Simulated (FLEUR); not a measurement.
System: Ti₂O, space group P-3m1 (No. 164).

Structure:
```xyz
3
Lattice="2.9194 0.0000 0.0000 -1.4597 2.5283 0.0000 0.0000 0.0000 4.7130" Properties=species:S:1:pos:R:3 pbc="T T T"
Ti    0.0000    1.6855    3.3993
Ti    1.4597    0.8428    1.3137
O     0.0000    0.0000    0.0000
```

Method: all-electron LAPW DFT, no spin polarisation; energies at scaled volumes of the given cell, shape and fractions fixed, counted from the fit's minimum, third-order Birch-Murnaghan fit (FLEUR MaX-R8.1 (later development tree)). Level: LDA.

- k mesh: 10×10×6
- occupations: Fermi–Dirac
- smearing width: 0.05 eV
- potentials: all electron
- program settings: basis FLAPW, kmax 4.76 1/bohr

Predict the energy against volume. The volume takes the values 10.90, 11.13, 11.60, 12.06, 12.29 Å³/atom.

A third-order Birch–Murnaghan fit gives V0 = 11.49 Å³/atom, B0 = 215 GPa and B′ = 4.3. The energy is 22.45 meV/atom at volume 10.90 Å³/atom and 33.05 meV/atom at 12.29 Å³/atom; the lowest computed point is at volume 11.60 Å³/atom (0.59 meV/atom), and no other minimum shows among the points.

| volume (Å³/atom) | energy (meV/atom) |
| --- | --- |
| 10.90 | 22.45 |
| 11.13 | 8.03 |
| 11.60 | 0.59 |
| 12.06 | 17.25 |
| 12.29 | 33.05 |

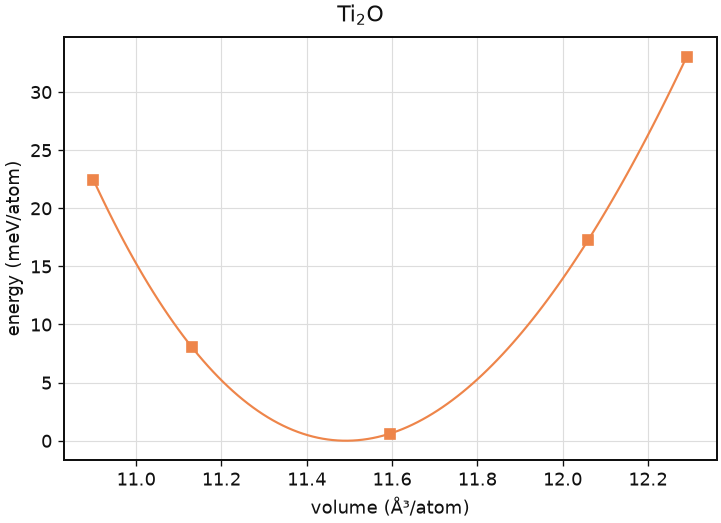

Limits of the calculation: shape and atomic fractions are frozen while scaling, which makes layered, chain and framework solids too stiff.
